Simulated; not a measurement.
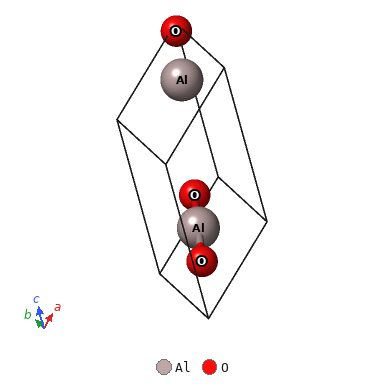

System: Al₂O₃, space group R3m (No. 160). The picture shows the cell.

Structure:
```yaml
crystal:
  lattice:
    - [1.50084, 0.86651, 5.76671]
    - [-1.50084, 0.86651, 5.76671]
    - [0.00000, -1.73302, 5.76671]
  atoms:
    - { symbol: Al, position: [0.80706, 0.80706, 0.80706] }
    - { symbol: Al, position: [0.30674, 0.30674, 0.30674] }
    - { symbol: O, position: [0.97183, 0.97183, 0.97183] }
    - { symbol: O, position: [0.41788, 0.41788, 0.41788] }
    - { symbol: O, position: [0.19349, 0.19349, 0.19349] }
```

Method: deformation of a crystal at fixed volume, lengths along the axis scaled against those across it, fractional coordinates fixed, by plane-wave density functional theory with PAW datasets, free energies less that of the undisturbed cell, pressure positive in compression; scalar-relativistic. Level: PBEsol, no spin polarisation.

- wave cutoff: 420 eV
- k mesh: 12×12×12
- occupations: Gaussian
- smearing width: 0.05 eV
- k shift: (0, 0, 0) (mesh steps)
- start: as given
- path: axial
- axis direction: (0, 0, 1) (Cartesian unit vector)

Describe the result: the energy change, pressure and gap on the k mesh against relative axial ratio. The relative axial ratio takes the values 0.85, 0.92, 1.00, 1.10, 1.20.

The energy change is 156 meV/atom at relative axial ratio 0.85 and 253 meV/atom at 1.20; the lowest computed point is at relative axial ratio 1.00 (0 meV/atom). The pressure goes from 4.0 GPa at relative axial ratio 0.85 to 14.8 GPa at 1.20, not monotonically, with a low of 1.7 GPa at 0.92. The gap on the k mesh stays open and runs from 3.534 eV at relative axial ratio 0.85 to 3.945 eV at 1.20, with its largest value, 4.423 eV, at 1.10.

| axial ratio relative to the start | energy change (meV/atom) | pressure (GPa) | gap on the k mesh (eV) |
| --- | --- | --- | --- |
| 0.85 | 156 | 4.0 | 3.534 |
| 0.92 | 40 | 1.7 | 3.843 |
| 1.00 | 0 | 2.5 | 4.174 |
| 1.10 | 69 | 7.2 | 4.423 |
| 1.20 | 253 | 14.8 | 3.945 |

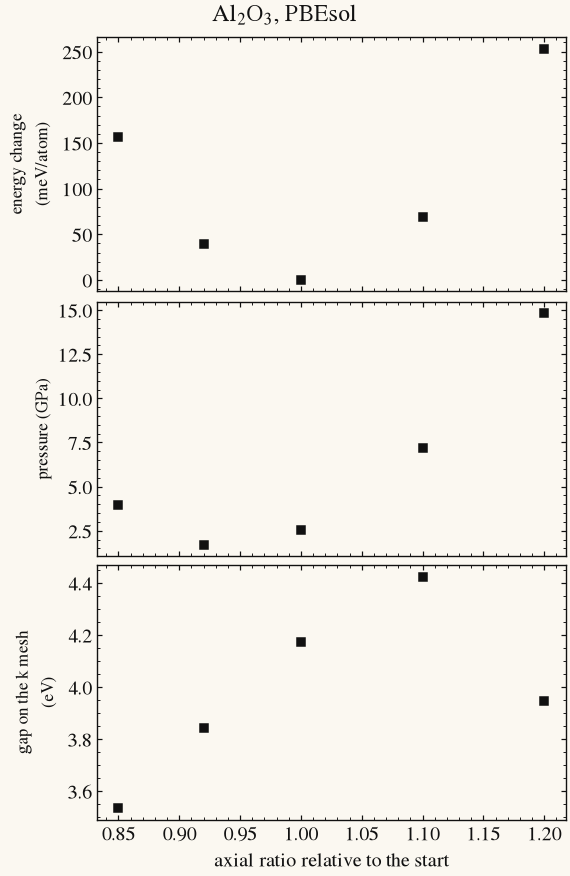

Caveats: reference crystal is not relaxed; the atomic fractions, and in a volume scan the shape, are frozen while scaling, which makes layered, chain and framework solids too stiff.

Cost: 5 of the runs behind this (PBEsol single point; inputs of 5 atoms) needed 11 to 13 s of wall time each (median 12 s), on one thread (processor not recorded). The program was a development build.
